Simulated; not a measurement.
Single-point calculation, with input and output: CuSi₂₃C₂₄ (part 1 of 2)

CuSi₂₃C₂₄ (defect cell, 48 atoms in the cell), computed with DFT PBE, scalar-relativistic, plane waves, PAW, spin-polarised.

The structure derives from an entry of the Crystallography Open Database.

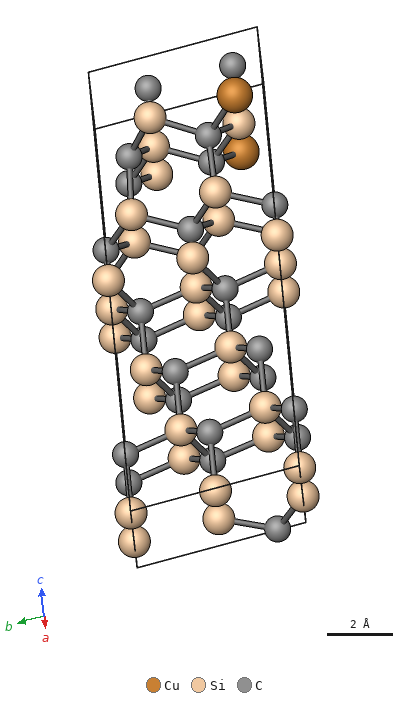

Figure 1. The structure as given in the input (ball-and-stick view of the cell of the calculation, seen at an oblique angle). An atom can appear more than once, as a periodic image. Near neighbours in the periodic cell (some may lie outside the picture): Cu has 4 C at 2.00 to 2.02 Å; Si has 4 C at 1.85 to 1.90 Å; C has 4 Si at 1.87 to 1.90 Å; C has 1 Cu at 2.00 to 2.02 Å and 3 Si at 1.85 to 1.88 Å.

Key numbers

| quantity | value |
| --- | --- |
| outcome | converged |
| electrons treated | 207 |
| free energy | −27275.3077 eV |
| Fermi energy | 10.093 eV |
| gap on the k-point mesh | none (metallic) |
| net moment of the cell | 0.50 μB |
| integrated absolute moment | 0.54 μB |
| largest force (length of the vector) | 0.050 eV/Å |
| hardware | 4 threads of Arm Neoverse V1, 112 GiB of memory available, shared host |
| wall time | 30 s (CPU time 1.9 min) |
| peak memory | 2.2 GiB |

Remarks

Notes on the run: the state was not tested for a lower one. The k-point mesh is coarse for a cell of this size, so the results may not be converged.

Input file
```yaml
crystal:
  lattice:
    - [-6.1556, 0.0, 0.0]
    - [-3.0778, -5.335, 0.0]
    - [-3.0778, 0.0, 15.1219]
  atoms:
    - { symbol: Cu, position: [0.986939582, 0.1667662195, 0.860098537], spin: 0.09 }
    - { symbol: Si, position: [0.4893088043, 0.1617709543, 0.8601083041] }
    - { symbol: Si, position: [0.9826836393, 0.6685398227, 0.8600316498] }
    - { symbol: Si, position: [0.489276357, 0.6687121066, 0.860107274] }
    - { symbol: Si, position: [0.9047818404, 0.8332451649, 0.3575231811] }
    - { symbol: Si, position: [0.404779541, 0.833619175, 0.3571379383] }
    - { symbol: Si, position: [0.9055125349, 0.3326546952, 0.3572188874] }
    - { symbol: Si, position: [0.4049911344, 0.3326232049, 0.3572031224] }
    - { symbol: Si, position: [0.9882734173, 0.5002484055, 0.523622431] }
    - { symbol: Si, position: [0.4893511588, 0.4998748879, 0.5218286333] }
    - { symbol: Si, position: [0.988206351, -0.0003137603, 0.5237156891] }
    - { symbol: Si, position: [0.4887849088, -0.000297197, 0.5236939055] }
    - { symbol: Si, position: [0.7377515589, 0.4987504005, 0.0260084246] }
    - { symbol: Si, position: [0.2379169812, 0.4996327246, 0.0252073235] }
    - { symbol: Si, position: [0.7375839157, 0.9995750418, 0.0259161007] }
    - { symbol: Si, position: [0.236419754, 0.999933617, 0.0259903525] }
    - { symbol: Si, position: [0.7380507432, 0.8330875981, 0.6911193163] }
    - { symbol: Si, position: [0.2398979991, 0.8315088181, 0.6891147883] }
    - { symbol: Si, position: [0.7373750305, 0.3339770642, 0.6890684365] }
    - { symbol: Si, position: [0.2398391724, 0.3339061588, 0.689075788] }
    - { symbol: Si, position: [0.821806252, 0.1663054341, 0.1909285487] }
    - { symbol: Si, position: [0.3214646555, 0.1660709698, 0.1917025581] }
    - { symbol: Si, position: [0.8209182041, 0.6665281641, 0.1919614797] }
    - { symbol: Si, position: [0.3212243884, 0.6664666935, 0.1919943179] }
    - { symbol: C, position: [0.9252955276, 0.5004683757, 0.6493105382] }
    - { symbol: C, position: [0.4273773693, 0.4999279224, 0.6456075774], spin: 0.01 }
    - { symbol: C, position: [0.9253008139, 0.9994995145, 0.6493880689] }
    - { symbol: C, position: [0.4261962464, 0.9995513237, 0.649365142] }
    - { symbol: C, position: [0.6738318001, 0.5014159686, 0.151536035], spin: 0.01 }
    - { symbol: C, position: [0.1752624985, 0.4997122053, 0.1504618274] }
    - { symbol: C, position: [0.67407241, -0.0013096799, 0.1513920423], spin: 0.01 }
    - { symbol: C, position: [0.1766277453, -0.0014080169, 0.1514471298], spin: 0.01 }
    - { symbol: C, position: [0.92062996, 0.1661445041, 0.992100008], spin: 0.1 }
    - { symbol: C, position: [0.4250972033, 0.1657688041, 0.9839762527] }
    - { symbol: C, position: [0.9247203193, 0.6662552112, 0.9839243653] }
    - { symbol: C, position: [0.4253892797, 0.6666122069, 0.9839497585] }
    - { symbol: C, position: [0.8423369085, 0.8332784085, 0.4824267363] }
    - { symbol: C, position: [0.3422033377, 0.8340861845, 0.48191227] }
    - { symbol: C, position: [0.8435196785, 0.3326218434, 0.4819717086] }
    - { symbol: C, position: [0.34231287, 0.3325946925, 0.4819454646] }
    - { symbol: C, position: [0.6755074322, 0.8330516476, 0.8164997746] }
    - { symbol: C, position: [0.1873782101, 0.8132467458, 0.8126319555], spin: 0.01 }
    - { symbol: C, position: [0.6570275097, 0.3434082837, 0.8125552931], spin: 0.01 }
    - { symbol: C, position: [0.1875735366, 0.3432972102, 0.8125704437], spin: 0.01 }
    - { symbol: C, position: [0.758959609, 0.1662339615, 0.3162271879] }
    - { symbol: C, position: [0.2587176385, 0.1666836186, 0.3162190991] }
    - { symbol: C, position: [0.7590471486, 0.666154035, 0.3167353849] }
    - { symbol: C, position: [0.2583868123, 0.6661158708, 0.316754416] }
magnetization:
  spin_polarized: true
basis:
  ecutwfc: 420
  fft_grid_basis: typed
kpoints:
  mp_grid: { grid: [2, 2, 2] }
hamiltonian:
  xc: pbe
  pseudopotentials: { kind: paw }
scf:
  occupations: { method: gaussian, width: 0.05 }
  n_extra_bands: 18
output:
  forces: true
  stress: false
  eigenvalues: true
  bader: false
  write_density: false
  volumetric_format: npy
  populations: true
  band_densities:
    - { e_range: [-0.25, 0.25] }
    - { e_range: [-1.2, 0.0] }
    - { e_range: [0.0, 1.2] }
  dos:
    e_range: [-30, 8]
    de: 0.02
    method: { smearing: { sigma: 0.03, scheme: gaussian } }
    projected: { site_lists: { C: [C], Cu: [Cu], Si: [Si] } }
checkpoint:
  read: start.run
  write: ck
  compress: false
  write_wavefunctions: false
  write_every: 100000
```

Command:
```bash
dft run input.yaml --threads 4 --pin off --max-ram 10240MiB --backend cpu --events-out ev --progress --plain --runs-dir out
```

What the program printed
```
Warning: the band count 122 (scf.n_extra_bands) hosts the net moment |M| = 0.2600 μB (N_el = 207) but caps the reachable moment at 2·n_bands − N_el = 37.0000 μB, below the 152 bands that the automatic rule leaves for it — a moment growing past the seed, or the majority channel's smearing tail, pins there with fewer empty majority states than that count leaves; raise or omit scf.n_extra_bands unless the cap is intended
Warning: checkpoint.read: spin seed differs: saved 5f58c13322d9…, current a1da656ac444…; the loaded state replaces the seed-built initial guess (but the starting_ns of a DFT+U solve that opens without the state's occupation matrices), so the run may converge into the producing seed's basin, or, where the symmetry group that follows from this deck's starting moments and starting_ns does not hold the saved magnetisation, lose that magnetisation at its first build. Where atoms have moved since the state was saved, this difference can also decide whether moments are moved with them. A self-consistent run of this deck without the state starts from its starting moments and, under a DFT+U term, its starting_ns
scf.n_extra_bands = 18 over 104 filled bands (N_el = 207.0): the run solves 122 bands
Engine: dft, aarch64-unknown-linux-gnu
Pseudopotentials: kind: paw
Pseudopotential: Cu, paw, valence charge 19, recommended cutoff 420 eV (normal), Cu.paw
Pseudopotential: Si, paw, valence charge 4, recommended cutoff 420 eV (normal), Si.paw
Pseudopotential: C, paw, valence charge 4, recommended cutoff 420 eV (normal), C.paw
Functional definition: PBE
  parameter kappa = 0.804
  parameter beta = 0.06672455060314922
  exchange = pbe_x(kappa = kappa, mu = beta*pi^2/3)
  correlation = pbe_c(beta = beta)
Crystal: 48 atoms, lattice volume = 496.605 Å³
Basis set: ecut = 420 eV, 9737 PW (Γ), exchange–correlation on 90×90×216 points (8 copies of the dense FFT grid, shifted against one another)
Bands: 122, of which v1, the nominal top of the filled ones, is band 104 counted from 1 (103 counted from 0)
Symmetry: 1 space group operations
Space group: P1 (ITA 1), of the structure as read, at distance tolerance 7.9e-5 Å
Magnetic group: BNS 1.1 (UNI 1), of the structure as read, at distance tolerance 7.9e-5 Å
k-points: 8
Non-local potential: Cu, projectors of the file, l = 0: 3, l = 1: 2, l = 2: 3, l = 3: 1
Non-local potential: Si, projectors of the file, l = 0: 2, l = 1: 2, l = 2: 2
Non-local potential: C, projectors of the file, l = 0: 2, l = 1: 2, l = 2: 1
PAW form: soft (Blöchl's): semilocal exchange-correlation on the pseudo side does not see the compensation charge
PAW one-centre angular grid: Cu, 590 points (default); XC on 64 Gauss nodes
PAW one-centre angular grid: Si, 110 points (default); XC on 64 Gauss nodes
PAW one-centre angular grid: C, 110 points (default); XC on 64 Gauss nodes
Initial density: read from a saved state, or passed on in memory by an earlier SCF of this step, an earlier step, the calling program or the single point that the run made first
Stability of the state it starts from, as read at its close in the collinear treatment: not read negative (Ritz values of 1 − χ₀K, real part plus size of imaginary part, from 0.72 to 0.77, by its mixing steps under no symmetry); its run was given moments
Starting moments: Σ|m| = 0.26 μB on 9 of 48 sites; this step starts from the density that it was given
Initial wavefunctions: pseudopotential atomic-orbital guess
Functional: x = pbe(κ = 0.804, μ = 0.2195149727645171), c = pbe(β = 0.06672455060314922)
iter 1 solved again at ethr=7.54e-8 eV; its pass at ethr=3.10e-3 eV (dr2=1.56e-4 eV) is discarded
SCF iter   1: F=—  HF=-27275.307389 eV  |F-HF|=—  |Δ(HF+E_count)|=         —  Δρ=2.44e-7 (↑2.44e-7 ↓2.09e-7)  dr2=5.80e-10  dr2_m=2.22e-11  M=0.500 μB ∫|m|=0.536 μB  β_m=0.30  ethr=7.54e-8  ⟨swp⟩=3.9  Hψ=15468  notcnv=0
eigensolver tolerance schedule: the retry pair's looser diagonalisation over-reported the residual by 269324.79 of it (diagonalisation noise at an unbounded share of the residual, at the tolerance the schedule requests for it); recorded, not acted on — ethr = c·dr2/N_el stays at c = 1.0e-1
preconditioner: auto → Kerker (q_TF=auto, 2.358 Å⁻¹)  [metal: Δε(μ)=0.036 eV  Ē_g=9.699 eV  σ=0.050 eV  W_gap=0.37  n_scr=108 (ndim 8)  ℏωp=23.5 eV  f_vac=0.000  D(μ)=9.04/eV (n_scr^D=46)]
spin=Collinear: Kerker preconditioning applied to the charge; magnetization (m = ρ↑ − ρ↓) channel mixes plain (no charge-response kernel on spin).
SCF iter   2: F=—  HF=-27275.307672 eV  |F-HF|=—  |Δ(HF+E_count)|=   2.83e-4  Δρ=1.35e-7 (↑1.35e-7 ↓9.08e-8)  dr2=3.06e-10  dr2_m=1.59e-11  M=0.500 μB ∫|m|=0.536 μB  β_m=0.42  ethr=1.00e-12  ⟨swp⟩=9.4  Hψ=8709  notcnv=0
SCF iter   3: F=-27275.307672 eV  HF=-27275.307672 eV  |F-HF|=1.09e-10  |Δ(HF+E_count)|=  3.64e-12  Δρ=9.53e-8 (↑9.53e-8 ↓6.13e-8)  dr2=1.80e-10  dr2_m=8.39e-12  M=0.500 μB ∫|m|=0.536 μB  ethr=1.00e-12  ⟨swp⟩=1.0  Hψ=3968  notcnv=0
SCF 1 converged in 3 iterations: F = -27275.307672 eV  dr2 = 1.80e-10
  greatest PAW one-centre occupation: 1.000 electrons in one spin orbital (limit 2), on the Cu atom at site 0 (counted from 0), in its partial waves of l = 0
SCF converged after 3 iterations
Magnetization: 0.5000 μB (103.7500 up, 103.2500 down)
Absolute magnetization: 0.5375 μB (∫|ρ↑−ρ↓|, with the PAW one-centre terms)
Spin contamination: 0.0008 ħ² per cell (⟨S²⟩ above its minimum at these occupations)
Per-site moments (μB) at R_I (Å): [(0.09266909302888808, 0.8233992712613047), (-5.2719667935743425e-5, 0.7727118892882268), (-4.937187204879617e-5, 0.7727625738490052), (-5.361185057111325e-5, 0.7725544122178928), (0.00021974122758842575, 0.7757616721362891), (0.00011375895442795468, 0.7761411310125697), (0.00029312410179407547, 0.7751631657575914), (0.00029024775072015524, 0.7751305404985108), (-9.814675676360253e-6, 0.7766392520480992), (0.0005401564559867161, 0.7721063088692273), (5.4279628218327964e-5, 0.7762093359664856), (5.4173726593069394e-5, 0.776157362653981), (0.0005010649622083542, 0.7619098838238131), (9.846761451576459e-5, 0.7780149538609681), (0.0004981455591367305, 0.761560036833434), (0.0004983934941734034, 0.7617458783327251), (8.09412958300108e-5, 0.7767832567880346), (0.0020461262370929257, 0.7715208789156542), (0.002015361777729822, 0.7713704308459056), (0.002017083354470786, 0.7714505019449339), (4.7309023637167084e-5, 0.777044254733139), (0.0007271827163268261, 0.7731080928085309), (0.0007073794090173529, 0.7733807049987511), (0.0007025674168806986, 0.7733791496768404), (1.930362930430055e-5, 0.776243308688908), (0.009889623780358413, 0.7721063088692273), (0.00011268513613928485, 0.7762408826942157), (0.00011456412318566751, 0.7762981722712776), (0.01301241847788564, 0.7733791496768404), (0.00017730284282589532, 0.7778778735951072), (0.013205606102184134, 0.7732370517285881), (0.013064086927902554, 0.7731080928085309), (0.10121418086088112, 0.761560036833434), (0.0022539312577899, 0.7727118892882268), (0.002304427713292396, 0.7728659825492566), (0.0022748553335967714, 0.7725544122178928), (0.00041787107668647466, 0.776157362653981), (0.0007479306198847201, 0.7764973806440255), (0.001228969116170819, 0.7760378138949002), (0.001226555369831002, 0.7761320134602857), (4.9637565704287965e-5, 0.7725674918582329), (0.014301331820561314, 0.7715208789156542), (0.014026438515839516, 0.7713704308459056), (0.01403103891245192, 0.7714505019449339), (0.0009744192938902768, 0.7767240722915405), (0.0024710618197103457, 0.7751305404985108), (0.0020031421080100773, 0.7757985719073244), (0.0019876799363914193, 0.7757616721362891)]
Free energy (F): -27275.307672 eV
Harris-Foulkes:  -27275.307672 eV  (|F-HF|=1.09e-10)
Internal energy: -27275.296367 eV  (E = F + TS)
E sigma→0 (E₀):  -27275.302020 eV
Entropy (-TS):   -0.011305 eV (-0.236 meV/atom)
Fermi energy:    10.093115 eV
--- Per-component energies (eV) ---
  E_band       = 196.303030
  E_kinetic    = 3513.345309
  E_local      = -9666.130173  (includes V_loc(G=0)·N_el)
  E_nonlocal   = 1603.331537
  E_hartree    = 4047.005253
  E_xc         = -2564.501637
  E_vxc        = -2691.026749  (∫ρ·V_xc dr)
  E_paw        = -15833.296961  (= ΣΔE_a)
  E_vpaw       = -657.226910  (= ΣTr[D̂ρ^β])
  E_aug_tail   = 0.000565  (compensation charges beyond the density's cutoff)
  E_ewald      = -8375.050261
  E_smearing   = -0.011305  (= −TS)
  E_closure    = -0.000000  (closes the sum)
  Σ components = -27275.307672   (vs F -27275.307672, Δ=0.00e0)
```
